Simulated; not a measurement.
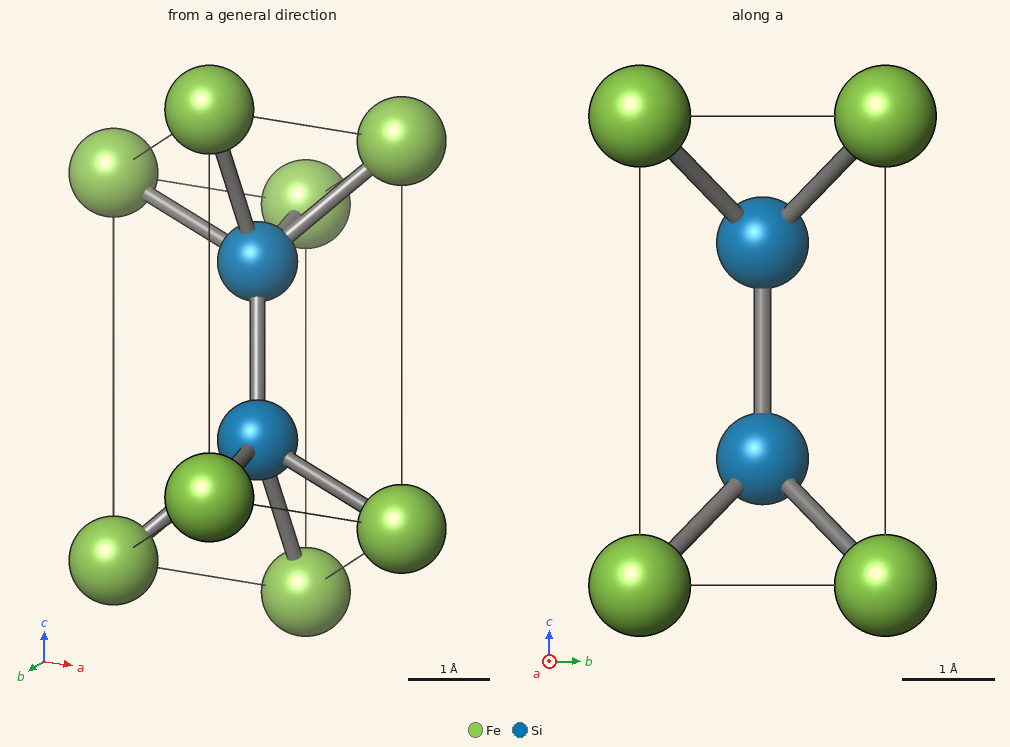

A ball-and-stick rendering, viewed from a general direction and along the a axis. The outline marks the conventional unit cell.

**Determine the stoichiometry.**

FeSi2. The cell holds 1 Fe, 2 Si, counting shared atoms by their share.

**What lattice type does the structure have?**

Primitive tetragonal.

**Space group?**

P4/mmm (No. 123), with Fe on 1a and Si on 2h.

**What lies around Si?**

Four Fe and one Si (about 2.3 Å to Fe, 2.4 Å to Si).

**What is the topology of the bonding, in broad terms?**

The bonds build a three-dimensional framework.

Its origin is a structure as deposited in the Crystallography Open Database. Earlier steps of the study may have refined or changed the cell and positions. A calculation with the program used it as input.

Run time: a run of the PBEsol single point behind this (3 atoms in its input) needed 16 s on one thread of Intel Xeon at 2.5 GHz (Skylake/Cascade Lake), with a peak memory of 0.34 GiB. The host was shared, so the time is rough. The program was a development build.
